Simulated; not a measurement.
**Single-point calculation, with input and output: CO**

CO (8 atoms in the cell), computed with DFT, PBE, plane waves, PAW, no spin polarisation.

The structure was made by swapping elements on the sites of another compound; it need not be a known phase.

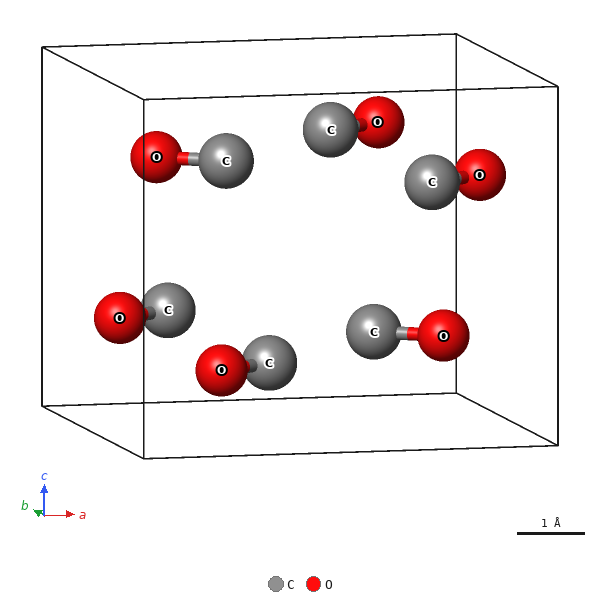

The input geometry (ball-and-stick view of the cell of the calculation, seen slightly off an axis).

### Input
```yaml
crystal:
  lattice:
    - [6.4095875606, 0.0, 0.0]
    - [0.0, 6.3540509386, 0.0]
    - [0.0, 0.0, 5.4362870083]
  atoms:
    - { symbol: C, position: [0.3126866972, 1.0367555408, 0.25] }
    - { symbol: C, position: [0.6873133028, -0.0367555408, 0.75] }
    - { symbol: C, position: [0.3126866972, 0.4632444592, 0.75] }
    - { symbol: C, position: [0.6873133028, 0.5367555408, 0.25] }
    - { symbol: O, position: [0.8289919849, 0.4295658531, 0.25] }
    - { symbol: O, position: [0.1710080151, 0.5704341469, 0.75] }
    - { symbol: O, position: [0.8289919849, 0.0704341469, 0.75] }
    - { symbol: O, position: [0.1710080151, 0.9295658531, 0.25] }
basis:
  ecutwfc: "18.4 Ry"
kpoints:
  mp_grid: { grid: [4, 4, 4], shift: [0.5, 0.5, 0.5] }
hamiltonian:
  xc: pbe
scf:
  occupations: { method: gaussian, width: 0.02 }
output:
  forces: true
  eigenvalues: true
  stress: true
```

Machine: 2 threads of Arm Neoverse N1, 54 GiB of memory available, shared host.

Run as:
```bash
dft run input.yaml --threads 2 --pin off --max-ram 5120MiB --backend cpu --events-out ev --progress --plain --runs-dir out
```

### The program's output
```
Warning: basis.ecutwfc = 250.34475346308957 eV is below the records' recommended 420 eV, and the density's cutoff is lower with it unless basis.ecutrho_ratio is high enough to keep the records' density cutoff: compare with a run at a higher cutoff
Engine: dft, aarch64-unknown-linux-gnu
Pseudopotentials: kind: paw
Pseudopotential: C, paw, valence charge 4, recommended cutoff 420 eV (normal), C.paw
Pseudopotential: O, paw, valence charge 6, recommended cutoff 420 eV (normal), O.paw
Functional definition: PBE
  parameter kappa = 0.804
  parameter beta = 0.06672455060314922
  exchange = pbe_x(kappa = kappa, mu = beta*pi^2/3)
  correlation = pbe_c(beta = beta)
Crystal: 8 atoms, lattice volume = 221.403 Å³
Basis set: ecut = 250.34475346308957 eV, 1999 PW (Γ), exchange–correlation on 72×72×60 points (8 copies of the dense FFT grid, shifted against one another)
Bands: 28, of which v1, the nominal top of the filled ones, is band 20 counted from 1 (19 counted from 0)
Symmetry: 8 space group operations
Space group: Pbcm (ITA 57), of the structure as read, at distance tolerance 6.0e-5 Å
k-points: 8 of 64
Non-local potential: C, projectors of the file, l = 0: 2, l = 1: 2, l = 2: 1
Non-local potential: O, projectors of the file, l = 0: 2, l = 1: 2, l = 2: 1
PAW form: soft (Blöchl's): semilocal exchange-correlation on the pseudo side does not see the compensation charge
PAW one-centre angular grid: C, 110 points (default); XC on 64 Gauss nodes
PAW one-centre angular grid: O, 110 points (default); XC on 64 Gauss nodes
Initial density: superposition of atomic densities (neutral atoms: chi_scale 0, normalization atom), corrected by the library's trained network
Initial wavefunctions: pseudopotential atomic-orbital guess
Functional: x = pbe(κ = 0.804, μ = 0.2195149727645171), c = pbe(β = 0.06672455060314922)
SCF iter   1: F=—  HF=-3257.594739 eV  |F-HF|=—  |Δ(HF+E_count)|=         —  Δρ=3.66e-2  dr2=1.09e0  ethr=1.77e-3  ⟨swp⟩=6.0  Hψ=998  notcnv=0
preconditioner: auto → Resta (q_TF=auto, 2.051 Å⁻¹)  ε∞=3.1  [insulator: Δε(μ)=6.027 eV  Ē_g=9.662 eV  σ=0.020 eV  W_gap=1.00  n_scr=30 (ndim 8)  ℏωp=14.1 eV  f_vac=0.344  D(μ)=0.00/eV (n_scr^D=0)  ε∞_Penn≈3.1]
SCF iter   2: F=—  HF=-3257.342875 eV  |F-HF|=—  |Δ(HF+E_count)|=   2.52e-1  Δρ=1.46e-2  dr2=3.37e-1  ethr=1.77e-3  ⟨swp⟩=2.0  Hψ=486  notcnv=0  defer=26
SCF iter   3: F=—  HF=-3257.293603 eV  |F-HF|=—  |Δ(HF+E_count)|=   4.93e-2  Δρ=7.93e-3  dr2=2.81e-2  ethr=8.42e-4  ⟨swp⟩=2.4  Hψ=351  notcnv=0  defer=10
automatic band count: iteration 3 solves 26 bands in place of 28: the levels show a gap, and the empty bands left out lie too high to hold charge; the band table lists the bands solved (type scf.n_extra_bands for more)
SCF iter   4: F=—  HF=-3257.292965 eV  |F-HF|=—  |Δ(HF+E_count)|=   6.38e-4  Δρ=2.16e-3  dr2=2.24e-3  ethr=7.04e-5  ⟨swp⟩=2.4  Hψ=448  notcnv=0  defer=12
SCF iter   5: F=—  HF=-3257.293401 eV  |F-HF|=—  |Δ(HF+E_count)|=   4.36e-4  Δρ=3.12e-4  dr2=7.59e-5  ethr=5.59e-6  ⟨swp⟩=2.0  Hψ=344  notcnv=0  defer=4
automatic band count: iteration 5 solves 25 bands in place of 26: the levels show a gap, and the empty bands left out lie too high to hold charge; the band table lists the bands solved (type scf.n_extra_bands for more)
SCF iter   6: F=—  HF=-3257.293014 eV  |F-HF|=—  |Δ(HF+E_count)|=   3.88e-4  Δρ=2.90e-5  dr2=3.68e-6  ethr=1.90e-7  ⟨swp⟩=2.4  Hψ=350  notcnv=0  defer=4
SCF iter   7: F=—  HF=-3257.293015 eV  |F-HF|=—  |Δ(HF+E_count)|=   1.16e-6  Δρ=7.51e-6  dr2=1.83e-7  ethr=9.21e-9  ⟨swp⟩=2.4  Hψ=313  notcnv=0  defer=4
SCF iter   8: F=-3257.293015 eV  HF=-3257.293015 eV  |F-HF|=5.86e-9  |Δ(HF+E_count)|=   5.01e-8  Δρ=1.07e-6  dr2=3.58e-9  ethr=2.50e-10  ⟨swp⟩=6.5  Hψ=852  notcnv=0
SCF 1 converged in 8 iterations: F = -3257.293015 eV  dr2 = 3.58e-9
  greatest PAW one-centre occupation: 0.914 electrons in one spin orbital (limit 2), on the O atom at site 7 (counted from 0), in its partial waves of l = 0
```

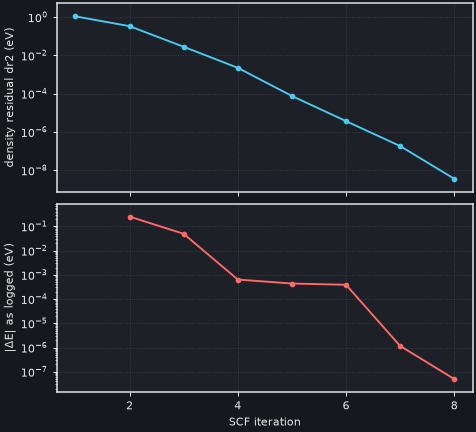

Convergence of the self-consistent field: density residual dr2 and size of the energy change against the SCF iteration. The residual falls at every step.

```
SCF converged after 8 iterations
Free energy (F): -3257.293015 eV
Harris-Foulkes:  -3257.293015 eV  (|F-HF|=5.86e-9)
Internal energy: -3257.293015 eV  (E = F + TS)
E sigma→0 (E₀):  -3257.293015 eV
Fermi energy:    -2.066474 eV
--- Per-component energies (eV) ---
  E_band       = -464.056278
  E_kinetic    = 1044.346570
  E_local      = -3363.122819  (includes V_loc(G=0)·N_el)
  E_nonlocal   = 275.325514
  E_hartree    = 1167.264975
  E_xc         = -479.442998
  E_vxc        = -602.381797  (∫ρ·V_xc dr)
  E_paw        = -1013.982655  (= ΣΔE_a)
  E_vpaw       = -152.806388  (= ΣTr[D̂ρ^β])
  E_aug_tail   = 0.051892  (compensation charges beyond the density's cutoff)
  E_ewald      = -887.733494
  E_smearing   = -0.000000  (= −TS)
  E_closure    = 0.000000  (closes the sum)
  Σ components = -3257.293015   (vs F -3257.293015, Δ=0.00e0)
--- Forces (eV/Å), atoms counted from 1 ---
  atom   1  C     -0.77841046    -0.58412551     0.00000000
  atom   2  C      0.77841046     0.58412551    -0.00000000
  atom   3  C     -0.77841046     0.58412551     0.00000000
  atom   4  C      0.77841046    -0.58412551    -0.00000000
  atom   5  O     -0.75653585     0.57980892     0.00000000
  atom   6  O      0.75653585    -0.57980892    -0.00000000
  atom   7  O     -0.75653585    -0.57980892     0.00000000
  atom   8  O      0.75653585     0.57980892    -0.00000000
  max |Σ_I F_I| component: 1.11e-16 eV/Å
--- Stress (GPa, compression-positive) ---
       -2.136852      -0.000000       0.000000
       -0.000000      -1.287063       0.000000
        0.000000       0.000000      -0.263415
  P = ⅓ Tr σ = -1.2291 GPa (-12.291 kbar)
--- Band table (eV; the first three rows and the last of 8) ---
  k-point 0: bands = ["-25.8688", "-25.8495", "-25.8450", "-25.8379", "-10.6939", "-10.6160", "-10.5502", "-10.5106", "-8.2234", "-8.1400", "-8.1315", "-8.0904", "-8.0292", "-8.0064", "-7.9816", "-7.9489", "-6.0364", "-5.3435", "-5.1720", "-5.1091", "1.0896", "1.1785", "1.3686", "1.6713", "1.8089"]
  k-point 1: bands = ["-25.8590", "-25.8481", "-25.8468", "-25.8457", "-10.6342", "-10.5964", "-10.5685", "-10.5647", "-8.1961", "-8.1799", "-8.1661", "-8.0817", "-8.0599", "-8.0165", "-8.0110", "-7.9872", "-5.7593", "-5.3819", "-5.2782", "-5.2078", "0.9630", "1.0338", "1.3708", "1.7404", "1.9507"]
  k-point 2: bands = ["-25.8590", "-25.8518", "-25.8421", "-25.8371", "-10.6556", "-10.6178", "-10.5500", "-10.5243", "-8.1854", "-8.1422", "-8.0895", "-8.0863", "-8.0530", "-8.0300", "-7.9720", "-7.9405", "-5.8381", "-5.5722", "-5.1051", "-5.0960", "1.1930", "1.2405", "1.6050", "1.6580", "1.6713"]
  k-point 7: bands = ["-25.8541", "-25.8523", "-25.8477", "-25.8458", "-10.6145", "-10.6033", "-10.5838", "-10.5793", "-8.2109", "-8.1995", "-8.1816", "-8.1441", "-7.9952", "-7.9762", "-7.9641", "-7.9564", "-5.5991", "-5.4522", "-5.3293", "-5.2830", "1.1208", "1.2233", "1.2935", "1.5184", "1.9614"]
```

### Key numbers

```csv
quantity,value
outcome,converged
space group (tolerance 0.01 Å),Pbcm (57)
electrons treated,40
free energy,−3257.2930 eV
Fermi energy,−2.066 eV
gap on the k-point mesh,6.06 eV
pressure,−1.23 GPa
largest force (length of the vector),0.973 eV/Å
wall time,1.9 s (CPU time 3.4 s)
peak memory,0.31 GiB
```

### Remarks

Settings noted for this run: kpoints.mp_grid.shift set to [0.5, 0.5, 0.5]; basis.ecutwfc set to 18.4 Ry (from 420). These settings are looser than, or depart from, a standard set-up, so the numbers are not reference values for this system. The program warns: the cutoff is below the recommended one.
